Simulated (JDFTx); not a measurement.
## A series of single points on HfTe₂

System: HfTe₂ (P-3m1, 3 atoms in the cell).
Method: Kohn-Sham DFT of a periodic cell, PBEsol, PseudoDojo-SR-PBEsol-0.4.1-standard, no spin polarisation (JDFTx 1.7.0 (patched build)).

The 7 runs differ only in the geometry, by an even scaling of the cell at fixed fractional positions. The structure derives from a Materials Project entry.

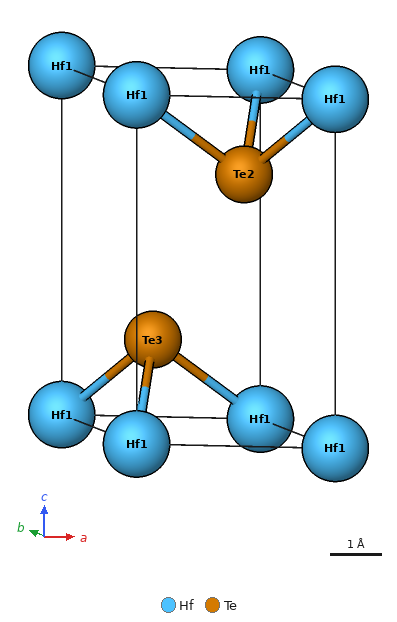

Figure 1. The structure of run 4 (ball-and-stick view of the cell of the calculation, seen slightly off an axis; atoms are numbered from 1 in the order of the input). An atom can appear more than once, as a periodic image.

## Input of run 4
```
lattice \
    7.5445428678    -3.7722714340     0.0000000000 \
    0.0000000000     6.5337657835     0.0000000000 \
    0.0000000000     0.0000000000    13.2892395309
coords-type Lattice
ion Hf     0.0000000000     0.0000000000     0.0000000000 1
ion Te     0.6666666667     0.3333333333     0.7526993500 1
ion Te     0.3333333333     0.6666666667     0.2473006500 1

ion-species pseudo/Hf.upf
ion-species pseudo/Te.upf
elec-cutoff 40 320
elec-ex-corr gga-PBEsol
kpoint-folding 8 8 4
elec-smearing Fermi 0.0018374661
elec-n-bands 30
electronic-SCF nIterations 100 energyDiffThreshold 1e-09
electronic-minimize nIterations 30 energyDiffThreshold 1e-7
forces-output-coords Cartesian

dump-name run.$VAR
dump End Ecomponents EigStats BandEigs Kpoints Forces Stress
```

Command:
```bash
jdftx -c 1 -i HfTe2.in -o HfTe2.out
```

Run 5 differs from it as follows:
```diff
-    7.5445428678    -3.7722714340     0.0000000000 \
-    0.0000000000     6.5337657835     0.0000000000 \
-    0.0000000000     0.0000000000    13.2892395309
+    7.5945081840    -3.7972540920     0.0000000000 \
+    0.0000000000     6.5770370167     0.0000000000 \
+    0.0000000000     0.0000000000    13.3772503045
```

## Results, with one run withheld

| run | volume per atom (Å³) | free energy per atom, from the lowest run given (meV) | pressure (GPa) |
| --- | --- | --- | --- |
| 1 | 30.416 | 5.13 | 1.98 |
| 2 | 31.063 | 0.00 | 0.55 |
| 3 | 31.711 | 0.38 | −0.75 |
| 4 | 32.358 | 5.75 | −1.92 |
| 5 | 33.005 | ? | ? |
| 6 | 33.652 | 29.54 | −3.93 |
| 7 | 34.299 | 47.10 | −4.78 |

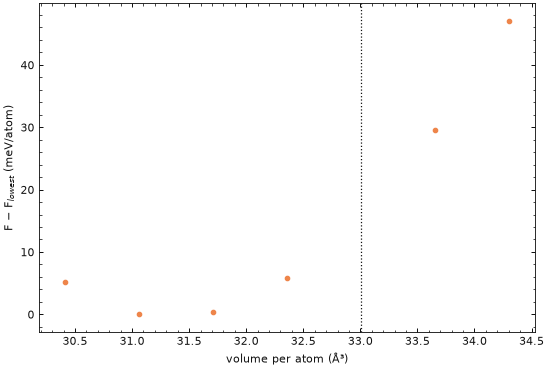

Figure 2. Free energy per atom of the runs given; the dotted line marks run 5.

Estimate the energy of run 5 from the others.

A cubic polynomial in V^(−2/3) (the Birch–Murnaghan form), fitted to the 6 runs given, misses them by at most 0.01 meV per atom. With x = V^(−2/3) − 0.09880 Å⁻², it reads F = 4.0175 − 4979.7 x + 1.3764e+06 x² + 1.7157e+05 x³ (meV per atom). At run 5 it gives 15.62 meV per atom, and the run itself gives 15.62. The slope of the fit gives a pressure −dF/dV of −2.96 GPa there, and the run prints −2.98 GPa. The fit has its minimum at 31.336 Å³ per atom, where V d²F/dV² gives 63.4 GPa. Cell shape and fractional positions are held, so this is the stiffness under even scaling; the relaxed bulk modulus wasn't computed and can be far lower in a crystal of layers, chains or molecules like this one.

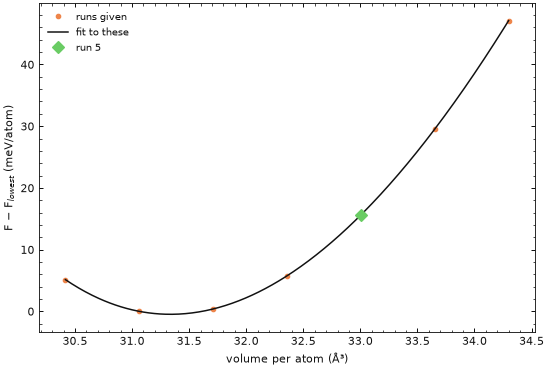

Figure 3. The fit and the withheld run.

## Some lines of the output (run 5)
```
[...]
unit cell volume = 668.185
     Etot =     -236.9161753204697902
        F =     -236.9164027022005996
	HOMO-LUMO gap: +0.004337
	Optical gap  : +0.018580 at state 0 ( [ +0.000000 +0.000000 +0.000000 ] spin 0 )
```

Notes: Spin–orbit coupling is left out, which matters for Hf.

Cost: 7 timed runs behind this (PBEsol equation of state; inputs of 3 atoms) took 8.2 to 8.8 min of wall time each (median 8.6 min), on one thread of Arm Neoverse V1. The hosts were shared, so the times are rough.
